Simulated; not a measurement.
Cell and atoms:

```cif
data_structure
_symmetry_space_group_name_H-M 'P 1'
_symmetry_Int_Tables_number 1
_cell_length_a 7.2223
_cell_length_b 7.2223
_cell_length_c 7.2223
_cell_angle_alpha 90.000
_cell_angle_beta 90.000
_cell_angle_gamma 90.000
_cell_volume 376.73
loop_
_atom_site_label
_atom_site_type_symbol
_atom_site_fract_x
_atom_site_fract_y
_atom_site_fract_z
_atom_site_occupancy
Sn1 Sn 0.00000 0.00000 0.00000 1
Te1 Te 0.25000 0.25000 0.25000 1
Sn2 Sn 0.00000 0.50000 0.50000 1
Te2 Te 0.25000 0.75000 0.75000 1
Sn3 Sn 0.50000 0.00000 0.50000 1
Te3 Te 0.75000 0.25000 0.75000 1
Sn4 Sn 0.50000 0.50000 0.00000 1
Te4 Te 0.75000 0.75000 0.25000 1
```

> Give a crystallographic description of this input.

The stoichiometry is SnTe. The structure has F-43m (No. 216) symmetry and a face-centred cubic lattice. Its structure type: zinc blende (sphalerite type). Cell content 4 Sn, 4 Te; Z = 4. The polyhedra are SnTe4 tetrahedra; they share corners. Sn bonds to four Te in a tetrahedral arrangement at 3.13 Å. Te bonds to four Sn in a tetrahedral arrangement at 3.13 Å. The bonds build a three-dimensional framework.

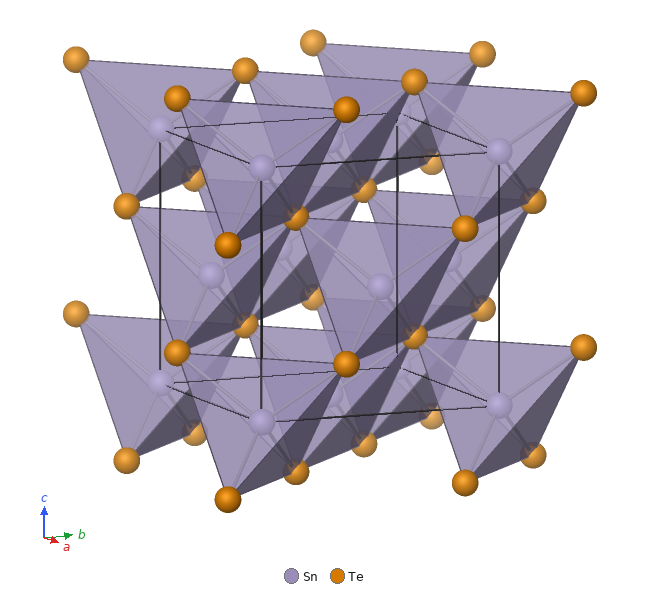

Crystal structure, polyhedral style, seen slightly off an axis. The edges of the conventional unit cell are marked. Some neighbours outside the box are added.

The model was built from a structure listed in the Materials Project. Earlier steps of the study may have refined or changed the cell and positions. It was set up as input for a calculation with the program.

Cost: the run behind this (2 atoms in its input) lasted 0.09 s of wall time on one thread (processor not recorded). Command: `dft run input.yaml --threads 1 --pin off --max-ram 1331MiB --backend cpu --events-out ev --progress --plain --runs-dir out`. The program was a development build.
